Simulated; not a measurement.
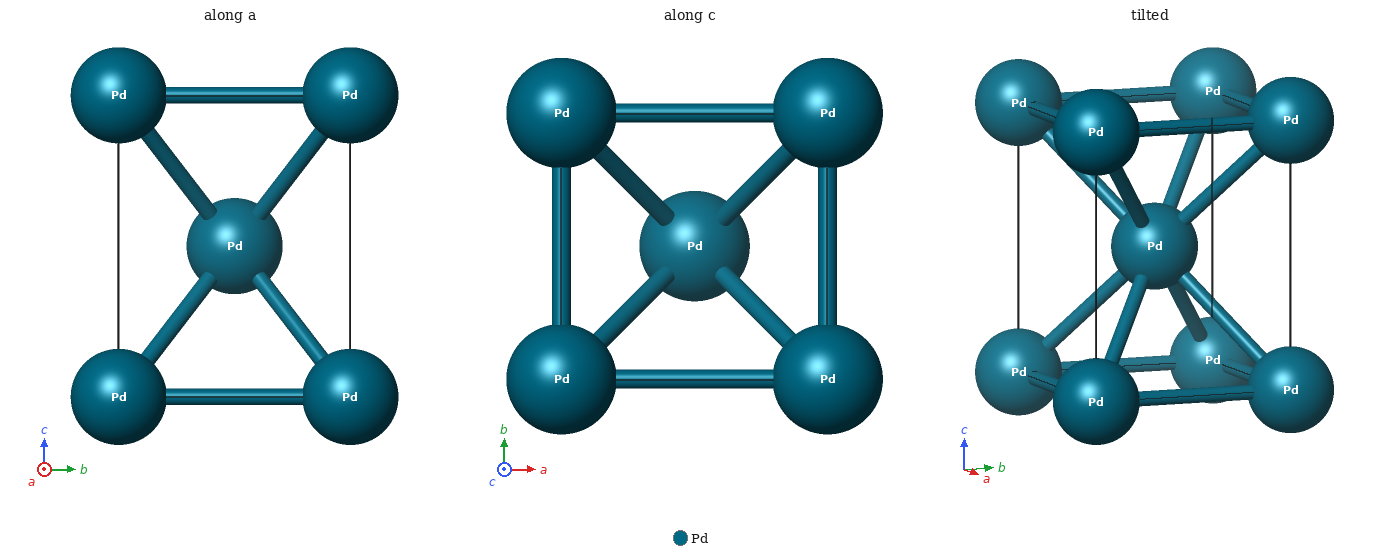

A ball-and-stick rendering, viewed along the a axis, along the c axis and slightly off an axis. One conventional unit cell is framed, with atoms on its boundary repeated. Cell: a = 2.802 Å, b = 2.802 Å, c = 3.648 Å, α = 90.00°, β = 90.00°, γ = 90.00°.

Notes on the structure:

- The element is palladium.
- The lattice is body-centred tetragonal and the space group I4/mmm (No. 139).
- The cell holds two atoms.
- Pd is coordinated by twelve Pd in a cuboctahedral arrangement at about 2.7 to 2.8 Å.
- The bonds build a three-dimensional framework.

The cell started as a structure based on an entry of the Materials Project. It was relaxed with DFT LDA, scalar-relativistic, plane waves, PAW under a constraint or pressure on the cell, so some stress remains.

Time and hardware: the LDA cell relaxation behind this (2 atoms in its input) took 11 s on 4 threads of Arm Neoverse V1, with a peak memory of 0.42 GiB. The host was shared with other jobs. The program was a development build.
